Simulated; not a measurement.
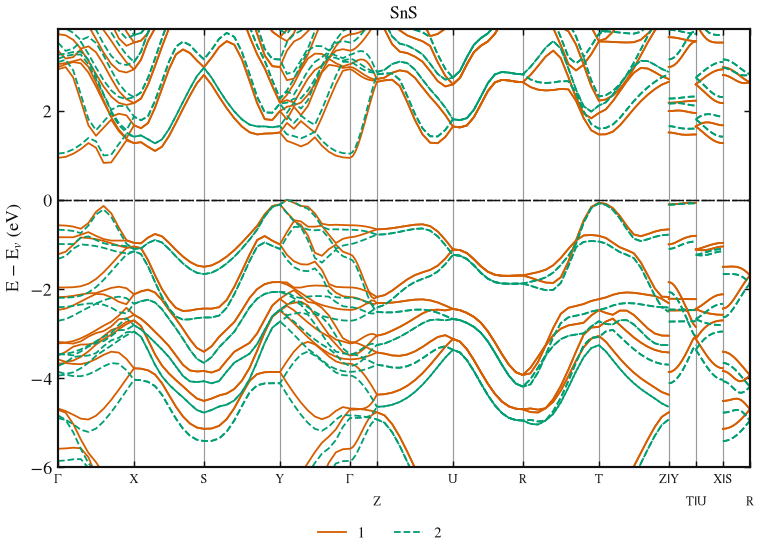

Band structures of SnS, space group Pnma (No. 62), 8 atoms in the cell (a = 11.20 Å, b = 3.99 Å, c = 4.33 Å, α = 90.00°, β = 90.00°, γ = 90.00°), by two methods on the same cell. Each is counted from its own valence-band top.

**Which curve is which? The methods: revPBE, r2SCAN.**

1 is revPBE; 2 is r2SCAN. revPBE gives a gap of 0.83 eV along the path and r2SCAN gives a gap of 0.99 eV along the path.

Settings. revPBE: built-in PAW, no spin polarisation, no spin-orbit coupling, 3×7×6 k mesh, 420 eV cutoff, Fermi-Dirac smearing of 0.05 eV. r2SCAN: built-in PAW, no spin polarisation, no spin-orbit coupling, 3×7×6 k mesh, 500 eV cutoff, Fermi-Dirac smearing of 0.05 eV.

In reduced coordinates of the cell that was run, X is (0, 0.5, 0), S is (0, 0.5, 0.5), Y is (0, 0, 0.5), Z is (0.5, 0, 0), U is (0.5, 0.5, 0), R is (0.5, 0.5, 0.5) and T is (0.5, 0, 0.5). The cell is at 4 GPa in revPBE and 1 GPa in r2SCAN. Spin-orbit coupling is left out, which matters for Sn. The PAW data sets were made with another functional. LDA, GGA and most meta-GGA functionals understate gaps.

Wall-clock times with 8 atoms in the input: revPBE band structure, 18 s; r2SCAN band structure, 43 s. They ran on 4 threads of Intel Xeon at 2.7 GHz. This isn't a like-for-like benchmark. The hosts were shared with other jobs. The program was a development build.
